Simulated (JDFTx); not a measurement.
## Energy of ZrB along an even scaling of the cell

System: ZrB (Fm-3m, 2 atoms in the cell).
Method: Kohn-Sham DFT of a periodic cell, PBEsol, PseudoDojo-SR-PBEsol-0.4.1-standard, no spin polarisation (JDFTx 1.7.0 (patched build)).

The 7 runs differ only in the geometry, by an even scaling of the cell at fixed fractional positions. The structure derives from an entry of the Crystallography Open Database.

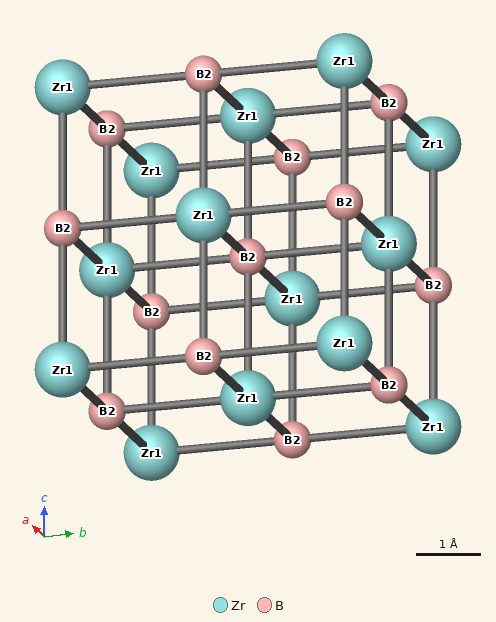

Figure 1. The structure of run 4 (ball-and-stick view of the cell 4 times as large as that of the calculation, set on its symmetry axes, seen at an oblique angle; atoms are numbered from 1 in the order of the input). An atom can appear more than once, as a periodic image.

### Input of run 4
```
lattice \
    0.0000000000     4.3936132398     4.3936132398 \
    4.3936132398     0.0000000000     4.3936132398 \
    4.3936132398     4.3936132398     0.0000000000
coords-type Lattice
ion Zr     0.0000000000     0.0000000000     0.0000000000 1
ion B      0.5000000000     0.5000000000     0.5000000000 1

ion-species pseudo/Zr.upf
ion-species pseudo/B.upf
elec-cutoff 38 304
elec-ex-corr gga-PBEsol
kpoint-folding 10 10 10
elec-smearing Fermi 0.0018374661
elec-n-bands 13
electronic-SCF nIterations 100 energyDiffThreshold 1e-09
electronic-minimize nIterations 30 energyDiffThreshold 1e-7
forces-output-coords Cartesian

dump-name run.$VAR
dump End Ecomponents EigStats BandEigs Kpoints Forces Stress ElecDensity Dtot KEdensity
```

Command:
```bash
jdftx -c 1 -i ZrB.in -o ZrB.out
```

Lattice vectors (Å) and fractional positions of run 4:
```
   0.000000    2.325000    2.325000
   2.325000    0.000000    2.325000
   2.325000    2.325000    0.000000
Zr  0.000000  0.000000  0.000000
B   0.500000  0.500000  0.500000
```

Run 2 differs from it as follows:
```diff
-    0.0000000000     4.3936132398     4.3936132398 \
-    4.3936132398     0.0000000000     4.3936132398 \
-    4.3936132398     4.3936132398     0.0000000000
+    0.0000000000     4.3342328087     4.3342328087 \
+    4.3342328087     0.0000000000     4.3342328087 \
+    4.3342328087     4.3342328087     0.0000000000
```

### Results, with one run withheld

| run | volume per atom (Å³) | free energy per atom, from the lowest run given (meV) | pressure (GPa) |
| --- | --- | --- | --- |
| 1 | 11.814 | 283.19 | 48.13 |
| 2 | 12.065 | ? | ? |
| 3 | 12.317 | 153.10 | 35.08 |
| 4 | 12.568 | 102.59 | 29.33 |
| 5 | 12.819 | 60.71 | 24.07 |
| 6 | 13.071 | 26.74 | 19.25 |
| 7 | 13.322 | 0.00 | 14.83 |

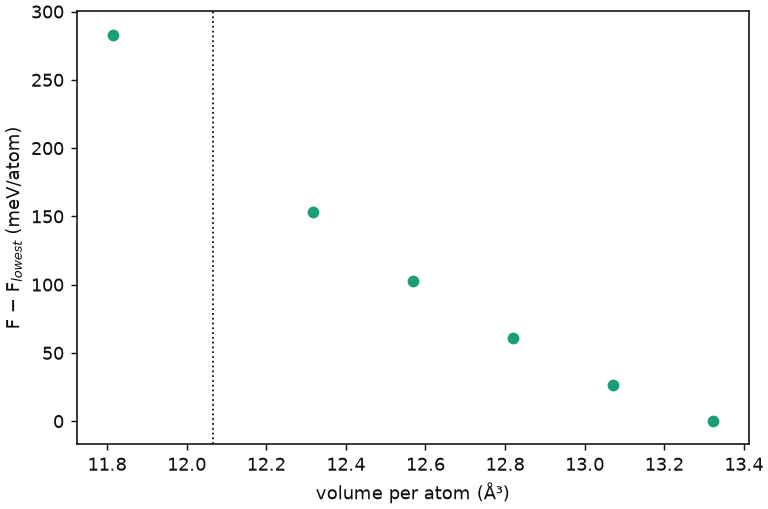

Figure 2. Free energy per atom of the runs given; the dotted line marks run 2.

What should run 2 give?

A cubic polynomial in V^(−2/3) (the Birch–Murnaghan form), fitted to the 6 runs given, misses them by at most 0.06 meV per atom. With x = V^(−2/3) − 0.18433 Å⁻², it reads F = 90.472 + 17919 x + 5.8322e+05 x² − 6.9245e+05 x³ (meV per atom). At run 2 it gives 213.15 meV per atom, and the run itself gives 213.03. The slope of the fit gives a pressure −dF/dV of 41.37 GPa there, and the run prints 41.34 GPa. The fit has no minimum inside this range.

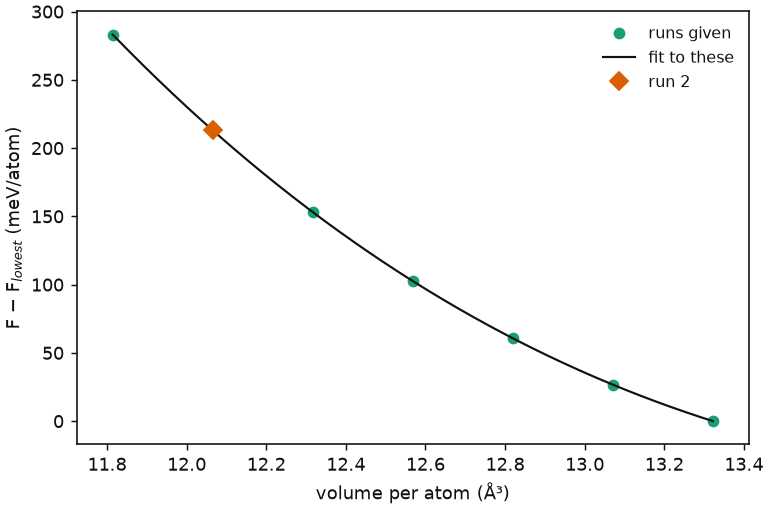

Figure 3. The fit and the withheld run.

### Some lines of the output (run 2)
```
[...]
unit cell volume = 162.842
     Etot =      -50.2502223505359353
        F =      -50.2504877218469090
	HOMO-LUMO gap: +0.004566
	Optical gap  : +0.020567 at state 31 ( [ +0.100000 +0.200000 +0.300000 ] spin 0 )
```

Timing: 7 timed runs behind this (PBEsol equation of state; inputs of 2 atoms) took 72 to 85 s of wall time each (median 77 s), on one thread of AMD EPYC 7R43 (Zen 3). The hosts were shared, so the times are rough.
